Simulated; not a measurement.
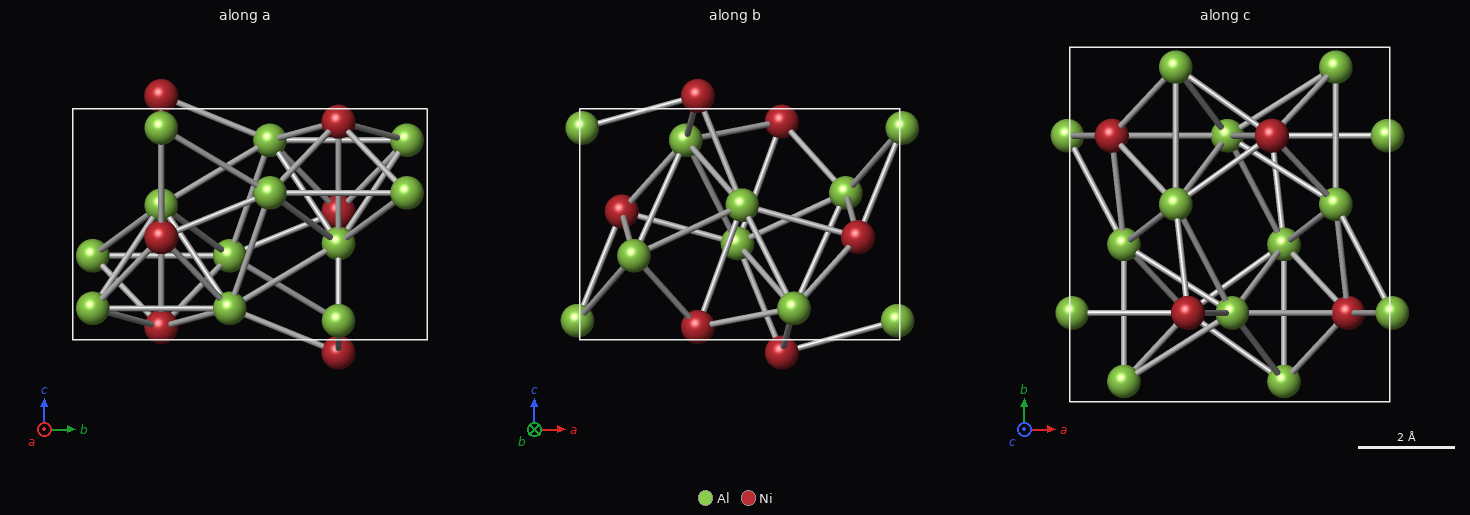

This ball-and-stick model is shown along the a axis, along the b axis and along the c axis. The wireframe shows the conventional unit cell.

**Formula?**

Al3Ni. The cell holds 12 Al, 4 Ni, counting shared atoms by their share.

**Give the crystal system and centring.**

Primitive orthorhombic.

**Which of the 230 space groups is it?**

Pnma (No. 62), with Al on 4c, Al on 8d and Ni on 4c.

Origin of the cell: a structure listed in the Materials Project. It was relaxed at fixed volume with the program, DFT r2SCAN, scalar-relativistic, plane waves, PAW.

At this level of theory the run's own cell isn't at rest (stretched, at -6 GPa), so its distances can differ from those at equilibrium, the more so the softer the solid.

Timing: the r2SCAN fixed-volume relaxation behind this (16 atoms in its input) took 2.2 min on 4 threads of virtual AMD Turin (Zen 5), with a peak memory of 2 GiB. The host was shared with other jobs. The program was a development build.
